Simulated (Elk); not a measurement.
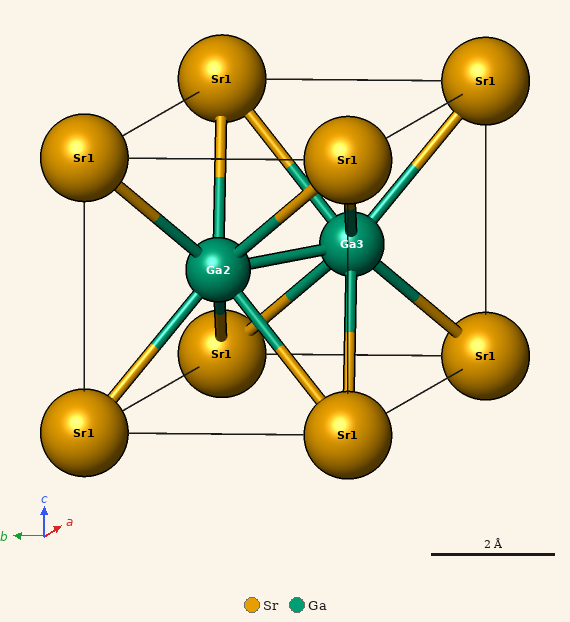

Fig. 1: The structure (ball-and-stick view of the cell of the calculation, seen at an oblique angle; atoms are numbered from 1 in the order of the input). An atom can appear more than once, as a periodic image.

## Single-point calculation of SrGa2

System: SrGa2 (P6/mmm, 3 atoms in the cell).
Method: DFT, PBE, all-electron APW+lo, Dirac cores, scalar-relativistic bands, no spin polarisation (Elk 11.2.3 (patched build)).

The structure derives from a Materials Project entry.

**Standard output**
```
┌─────────────────────────────────┐
│ Elk code version 11.2.3 started │
└─────────────────────────────────┘

Info(readinput): the functional depends on the density's gradient
 twice the muffin-tin radial points are taken where nrmtscf is not given

┌──────────────────┐
│ Current task : 0 │
└──────────────────┘

Warning(gndstate): core states of species 2 leak from the muffin-tin :   0.1820063281E-02

┌──────────────────┐
│ Elk code stopped │
└──────────────────┘
```

**INFO.OUT (set-up, first and last loops)**
```
┌─────────────────────────┐
│ Elk code version 11.2.3 │
└─────────────────────────┘

All units are atomic (Hartree, Bohr, etc.)

┌─────────────────────────────────────────────────┐
│ Ground-state run starting from atomic densities │
└─────────────────────────────────────────────────┘

Lattice vectors :
   8.140673144       0.000000000       0.000000000
  -4.070336572       7.050029747       0.000000000
   0.000000000       0.000000000       9.071713957

Reciprocal lattice vectors :
  0.7718262600      0.4456140990      -0.000000000
   0.000000000      0.8912281980       0.000000000
   0.000000000      -0.000000000      0.6926128113

Unit cell volume      :    520.6436970
Brillouin zone volume :   0.4764298788

Muffin-tin inner radius fraction :   0.1000000000E-01

Nuclei treated as point charges

Species : 1 (Sr)
 parameters loaded from : Sr.in
 name : strontium
 nuclear charge    :   -38.00000000
 electronic charge :    38.00000000
 atomic mass :    159721.4892
 muffin-tin radius :    2.410000000
 number of radial points in muffin-tin :    897
 inner part over the whole radius :   0.9695719228E-02
 number on inner part of muffin-tin    :    641
 approximate nuclear radius :   0.8067967193E-04
 number of mesh points to nuclear radius :    328
 atomic positions (lattice), magnetic fields (Cartesian) :
  1 :   0.00000000  0.00000000  0.00000000    0.00000000  0.00000000  0.00000000

Species : 2 (Ga)
 parameters loaded from : Ga.in
 name : gallium
 nuclear charge    :   -31.00000000
 electronic charge :    31.00000000
 atomic mass :    127097.2539
 muffin-tin radius :    2.230000000
 number of radial points in muffin-tin :    749
 inner part over the whole radius :   0.9717355048E-02
 number on inner part of muffin-tin    :    533
 approximate nuclear radius :   0.7562051033E-04
 number of mesh points to nuclear radius :    269
 atomic positions (lattice), magnetic fields (Cartesian) :
  1 :   0.33333333 -0.33333333  0.50000000    0.00000000  0.00000000  0.00000000
  2 :  -0.33333333  0.33333333  0.50000000    0.00000000  0.00000000  0.00000000

Total number of atoms per unit cell :    3
Total muffin-tin volume :    151.5364181
 ratio of muffin-tin to unit cell volume :   0.2910558967

Spin treatment :
 spin-unpolarised

Number of Bravais lattice symmetries :   24
Number of crystal symmetries         :   24
Crystal has inversion symmetry
Real symmetric eigensolver will be used

k-point grid :      7     7     6
k-point offset :    0.000000000       0.000000000       0.000000000
k-point set is reduced with full crystal symmetry group
Total number of k-points :       32

Muffin-tin radius times maximum |G+k| :    7.000000000
 using average radius
Maximum |G+k| for APW functions       :    3.056768559
Maximum (1/2)|G+k|²                   :    4.671917011
Maximum |G| for potential and density :    12.00000000
Constant for pseudocharge density :    7
 order of it for each species :   14  14
 order of it for pair densities of each species (exact exchange by exxq0 0: 14) :   11   9
Radial integration step length :    4

G-vector grid sizes :     32    32    35
Number of G-vectors :    15167

Maximum angular momentum used for
 APW functions            :    8
 outer part of muffin-tin :    6
 inner part of muffin-tin :    3

Total nuclear charge    :   -100.0000000
Total core charge       :    64.00000000
Total valence charge    :    36.00000000
Total excess charge     :    0.000000000
Total electronic charge :    100.0000000

Effective Wigner radius, rₛ :    1.075186993

Number of empty states         :     15
Total number of valence states :     34
Total number of core states    :     64

Third-order local-orbitals added for an l without core states : T
Total number of local-orbitals :     51

Exchange-correlation functional :     20     0     0
 Perdew-Burke-Ernzerhof, Phys. Rev. Lett. 77, 3865 (1996)
 gradient requirement :    1
 generalised gradient approximation (GGA)

Smearing type :    3
 Fermi-Dirac
Smearing width :   0.3000000000E-02
Effective electronic temperature (K) :    947.3250744

Mixing type :    3
 Broyden mixing, J. Phys. A: Math. Gen. 17, L317 (1984)

Kohn-Sham potential initialised from atomic data

┌──────────────────────────────┐
│ Self-consistent loop started │
└──────────────────────────────┘

┌─────────────────┐
│ Loop number : 1 │
└─────────────────┘

Energies :
 Fermi                       :     0.11493586246947
 sum of occupied eigenvalues :     -4111.4693724790
 electron kinetic            :      7238.8327454490
 core electron kinetic       :      6925.5793595819
 Coulomb                     :     -14050.993660947
 Coulomb potential           :     -11012.961989302
 nuclear-nuclear             :     -838.88620269960
 electron-nuclear            :     -15427.444186543
 Hartree                     :      2215.3367282959
 Madelung                    :     -8544.5126662956
 xc potential                :     -337.34012862598
 exchange                    :     -251.61008851169
 correlation                 :     -4.9035030322829
 electron entropic           :    -0.11081089581162E-02
 total energy                :     -7068.6756151506

Charges :
 core                        :    64.00000000
 valence                     :    36.00000000
 interstitial                :    5.647482362
 muffin-tins (core leakage)
  species : 1 (Sr)
   atom 1                    :    35.60843678     (  0.9057542027E-04)
  species : 2 (Ga)
   atom 1                    :    29.37204043     (  0.1892705970E-02)
   atom 2                    :    29.37204043     (  0.1892705970E-02)
 total in muffin-tins        :    94.35251764
 total calculated charge     :    99.99620641
 total charge                :    100.0000000
 error                       :   0.3793588421E-02

┌─────────────────┐
│ Loop number : 2 │
└─────────────────┘

Energies :
 Fermi                       :     0.11564152788200
 sum of occupied eigenvalues :     -4111.4332593875
 electron kinetic            :      7238.5508178998
 core electron kinetic       :      6925.3500016440
 Coulomb                     :     -14051.037192034
 Coulomb potential           :     -11012.949335424
 nuclear-nuclear             :     -838.88620269960
 electron-nuclear            :     -15427.542982366
 Hartree                     :      2215.3919930316
 Madelung                    :     -8544.5625243215
 xc potential                :     -337.03474186303
 exchange                    :     -251.61332403103
 correlation                 :     -4.9035627935566
 electron entropic           :    -0.11150201144604E-02
 total energy                :     -7069.0043759786

Charges :
 core                        :    64.00000000
 valence                     :    36.00000000
 interstitial                :    5.647440844
 muffin-tins (core leakage)
  species : 1 (Sr)
   atom 1                    :    35.60947164     (  0.9055739079E-04)
  species : 2 (Ga)
   atom 1                    :    29.37154376     (  0.1891490819E-02)
   atom 2                    :    29.37154376     (  0.1891490819E-02)
 total in muffin-tins        :    94.35255916
 total calculated charge     :    99.99620822
 total charge                :    100.0000000
 error                       :   0.3791776363E-02

RMS change in Kohn-Sham potential (target) :   0.1286321913     (  0.1000000000E-05)
Absolute change in total energy (target)   :   0.3287608280     (  0.1000000000E-04)

[... loops left out ...]

┌──────────────────┐
│ Loop number : 16 │
└──────────────────┘

Energies :
 Fermi                       :     0.19571701170682
 sum of occupied eigenvalues :     -4105.1161249369
 electron kinetic            :      7240.6076969360
 core electron kinetic       :      6925.0010191580
 Coulomb                     :     -14052.095049171
 Coulomb potential           :     -11011.762928843
 nuclear-nuclear             :     -838.88620269960
 electron-nuclear            :     -15430.771485591
 Hartree                     :      2217.5626391191
 Madelung                    :     -8546.2135847501
 xc potential                :     -333.96089303025
 exchange                    :     -251.73881706470
 correlation                 :     -4.9061397361787
 electron entropic           :    -0.11314630316531E-02
 total energy                :     -7068.1334404993

Charges :
 core                        :    64.00000000
 valence                     :    36.00000000
 interstitial                :    5.626405693
 muffin-tins (core leakage)
  species : 1 (Sr)
   atom 1                    :    35.67139501     (  0.9017568582E-04)
  species : 2 (Ga)
   atom 1                    :    29.35109965     (  0.1820063282E-02)
   atom 2                    :    29.35109965     (  0.1820063282E-02)
 total in muffin-tins        :    94.37359431
 total calculated charge     :    99.99629263
 total charge                :    100.0000000
 error                       :   0.3707367723E-02

RMS change in Kohn-Sham potential (target) :   0.7243498593E-08 (  0.1000000000E-05)
Absolute change in total energy (target)   :   0.6828618098E-05 (  0.1000000000E-04)

Convergence targets achieved

┌──────────────────┐
│ Loop number : 17 │
└──────────────────┘

Energies :
 Fermi                       :     0.19571701222348
 sum of occupied eigenvalues :     -4105.1161250126
 electron kinetic            :      7240.6076969523
 core electron kinetic       :      6925.0010191351
 Coulomb                     :     -14052.095049200
 Coulomb potential           :     -11011.762928809
 nuclear-nuclear             :     -838.88620269960
 electron-nuclear            :     -15430.771485678
 Hartree                     :      2217.5626391770
 Madelung                    :     -8546.2135847960
 xc potential                :     -333.96089315621
 exchange                    :     -251.73881706787
 correlation                 :     -4.9061397359004
 electron entropic           :    -0.11314630050938E-02
 total energy                :     -7068.1334405148

Charges :
 core                        :    64.00000000
 valence                     :    36.00000000
 interstitial                :    5.626405686
 muffin-tins (core leakage)
  species : 1 (Sr)
   atom 1                    :    35.67139501     (  0.9017568372E-04)
  species : 2 (Ga)
   atom 1                    :    29.35109965     (  0.1820063281E-02)
   atom 2                    :    29.35109965     (  0.1820063281E-02)
 total in muffin-tins        :    94.37359431
 total calculated charge     :    99.99629263
 total charge                :    100.0000000
 error                       :   0.3707367709E-02

┌──────────────────────────────┐
│ Self-consistent loop stopped │
└──────────────────────────────┘

Warning : core states of species 2 leak from the muffin-tin :   0.1820063281E-02

Wrote STATE.OUT
```

**File LINENGY.OUT**
```
Species : 1 (Sr), atom : 1
 APW functions :
  l = 0, energy derivative = 0 :   0.1500000000
  l = 1, energy derivative = 0 :   0.1500000000
  l = 2, energy derivative = 0 :   0.1500000000
  l = 3, energy derivative = 0 :   0.1500000000
  l = 4, energy derivative = 0 :   0.1500000000
  l = 5, energy derivative = 0 :   0.1500000000
  l = 6, energy derivative = 0 :   0.1500000000
  l = 7, energy derivative = 0 :   0.1500000000
  l = 8, energy derivative = 0 :   0.1500000000
 local-orbital functions :
  l.o. = 1, l = 0, energy derivative = 0 :   0.1500000000
  l.o. = 1, l = 0, energy derivative = 1 :   0.1500000000
  l.o. = 2, l = 1, energy derivative = 0 :   0.1500000000
  l.o. = 2, l = 1, energy derivative = 1 :   0.1500000000
  l.o. = 3, l = 0, energy derivative = 0 :   0.1500000000
  l.o. = 3, l = 0, energy derivative = 0 :   -1.091641416
  l.o. = 4, l = 1, energy derivative = 0 :   0.1500000000
  l.o. = 4, l = 1, energy derivative = 0 :  -0.3883639664
  l.o. = 5, l = 2, energy derivative = 0 :   0.3000000000
  l.o. = 5, l = 2, energy derivative = 1 :   0.3000000000

Species : 2 (Ga), atom : 1
 APW functions :
  l = 0, energy derivative = 0 :   0.1500000000
  l = 1, energy derivative = 0 :   0.1500000000
  l = 2, energy derivative = 0 :   0.1500000000
  l = 3, energy derivative = 0 :   0.1500000000
  l = 4, energy derivative = 0 :   0.1500000000
  l = 5, energy derivative = 0 :   0.1500000000
  l = 6, energy derivative = 0 :   0.1500000000
  l = 7, energy derivative = 0 :   0.1500000000
  l = 8, energy derivative = 0 :   0.1500000000
 local-orbital functions :
  l.o. = 1, l = 0, energy derivative = 0 :   0.1500000000
  l.o. = 1, l = 0, energy derivative = 1 :   0.1500000000
  l.o. = 2, l = 1, energy derivative = 0 :   0.1500000000
  l.o. = 2, l = 1, energy derivative = 1 :   0.1500000000
  l.o. = 3, l = 2, energy derivative = 0 :   0.1500000000
  l.o. = 3, l = 2, energy derivative = 1 :   0.1500000000
  l.o. = 4, l = 2, energy derivative = 0 :   0.1500000000
  l.o. = 4, l = 2, energy derivative = 0 :  -0.3268456734
  l.o. = 5, l = 2, energy derivative = 0 :   0.1500000000
  l.o. = 5, l = 2, energy derivative = 1 :   0.1500000000
  l.o. = 5, l = 2, energy derivative = 2 :   0.1500000000

Species : 2 (Ga), atom : 2
 APW functions :
  l = 0, energy derivative = 0 :   0.1500000000
  l = 1, energy derivative = 0 :   0.1500000000
  l = 2, energy derivative = 0 :   0.1500000000
  l = 3, energy derivative = 0 :   0.1500000000
  l = 4, energy derivative = 0 :   0.1500000000
  l = 5, energy derivative = 0 :   0.1500000000
  l = 6, energy derivative = 0 :   0.1500000000
  l = 7, energy derivative = 0 :   0.1500000000
  l = 8, energy derivative = 0 :   0.1500000000
 local-orbital functions :
  l.o. = 1, l = 0, energy derivative = 0 :   0.1500000000
  l.o. = 1, l = 0, energy derivative = 1 :   0.1500000000
  l.o. = 2, l = 1, energy derivative = 0 :   0.1500000000
  l.o. = 2, l = 1, energy derivative = 1 :   0.1500000000
  l.o. = 3, l = 2, energy derivative = 0 :   0.1500000000
  l.o. = 3, l = 2, energy derivative = 1 :   0.1500000000
  l.o. = 4, l = 2, energy derivative = 0 :   0.1500000000
  l.o. = 4, l = 2, energy derivative = 0 :  -0.3268456734
  l.o. = 5, l = 2, energy derivative = 0 :   0.1500000000
  l.o. = 5, l = 2, energy derivative = 1 :   0.1500000000
  l.o. = 5, l = 2, energy derivative = 2 :   0.1500000000
```

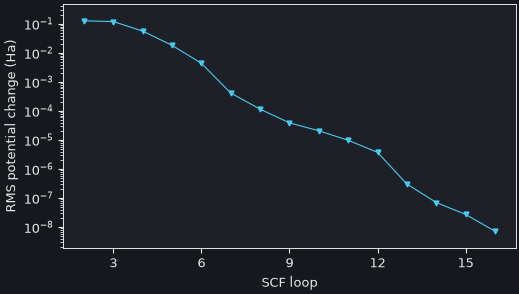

Fig. 2: Convergence of the self-consistent field: RMS potential change against the SCF loop. The residual falls at every step.

This output came from the following input.

**Input (elk.in)**
```
tasks
  0

xctype
  20

rgkmax
  7.0

gmaxvr
  12.0

lmaxapw
  8

lmaxo
  6

lmaxi
  3

nrmtscf
  1.5

nempty
  5

epspot
  1e-06

epsengy
  1e-05

maxscl
  120

lradstp
  4

swidth
  0.003

sppath
  './'

avec
  8.14067314431 0.00000000000 0.00000000000
  -4.07033657216 7.05002974687 0.00000000000
  0.00000000000 0.00000000000 9.07171395724

atoms
  2
  'Sr.in'
  1
  0.000000000000 0.000000000000 0.000000000000   0.000 0.000 0.000
  'Ga.in'
  2
  0.333333333000 0.666666667000 0.500000000000   0.000 0.000 0.000
  0.666666667000 0.333333333000 0.500000000000   0.000 0.000 0.000

ngridk
  7 7 6
```

Command:
```bash
OMP_NUM_THREADS=1 elk
```

**Results in brief**

- outcome: converged
- space group (tolerance 0.01 Å): P6/mmm (191)
- total energy: −7068.133441 hartree
- Fermi energy: 0.195717 hartree
- hardware: 1 thread of Arm Neoverse V2, 24 GiB of memory available, shared host
- wall time: 21 s
- peak memory: 0.07 GiB

**Remarks**

The program warns: core states of species 2 leak from the muffin-tin.
